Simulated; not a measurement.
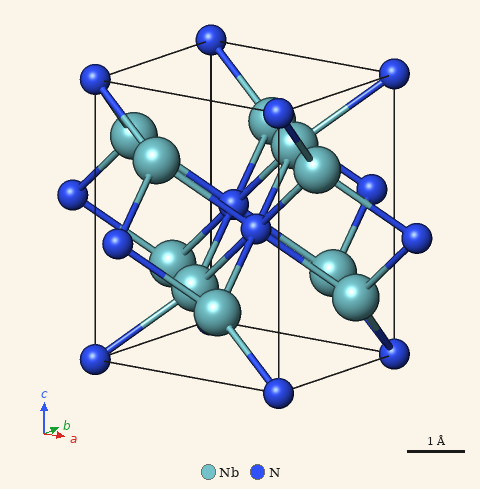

The crystal in a ball-and-stick representation, seen slightly off an axis. The parallelepiped is the simulation cell. A few atoms beyond the faces are included.

```
CELL_PARAMETERS angstrom
5.31586 0.00000 0.00000
-2.65793 4.60367 0.00000
0.00000 0.00000 4.98818
ATOMIC_POSITIONS crystal
Nb 0.00000 0.33357 0.75131
Nb 0.33357 0.00000 0.75131
Nb 0.66643 0.66643 0.75131
Nb 0.00000 0.66643 0.24869
Nb 0.66643 0.00000 0.24869
Nb 0.33357 0.33357 0.24869
N 0.66667 0.33333 0.50000
N 0.33333 0.66667 0.50000
N 0.00000 0.00000 0.00000
```

Run with DFT PBE, scalar-relativistic, plane waves, PAW and these settings: wavefunction cutoff 420 eV, a 12×12×8 mesh of k-points, Gaussian smearing of 0.1 eV, no spin polarisation.

Question: What charge does Bader's analysis assign to each element?

Answer: Nb +0.86 e; N -1.71 e.

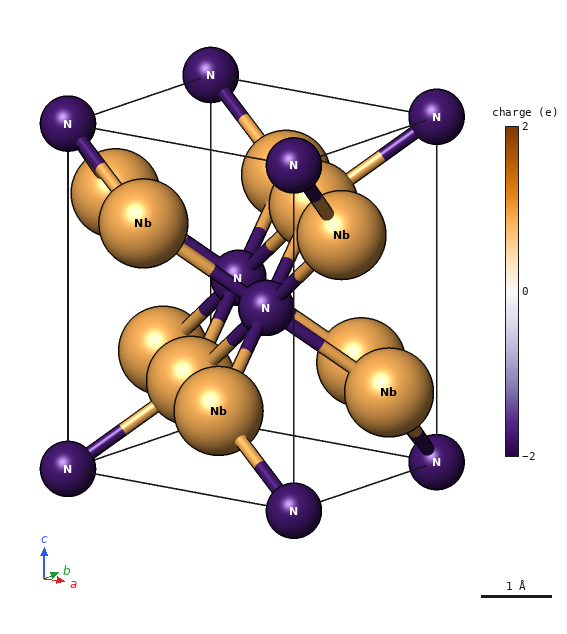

The atoms coloured by those charges.

It goes back to a structure listed in the Materials Project. Earlier steps of the study may have refined or changed the cell and positions. A calculation with the program used it as input.

The PBE single point behind this (9 atoms in its input) took 7.3 min of wall time on 2 threads of Intel Xeon at 2.5 GHz (Skylake/Cascade Lake), with a peak memory of 1.9 GiB. The command was `dft run input.yaml --threads 2 --pin off --max-ram 5120MiB --backend cpu --events-out ev --progress --plain --runs-dir out`. The host was shared, and the program was a development build.
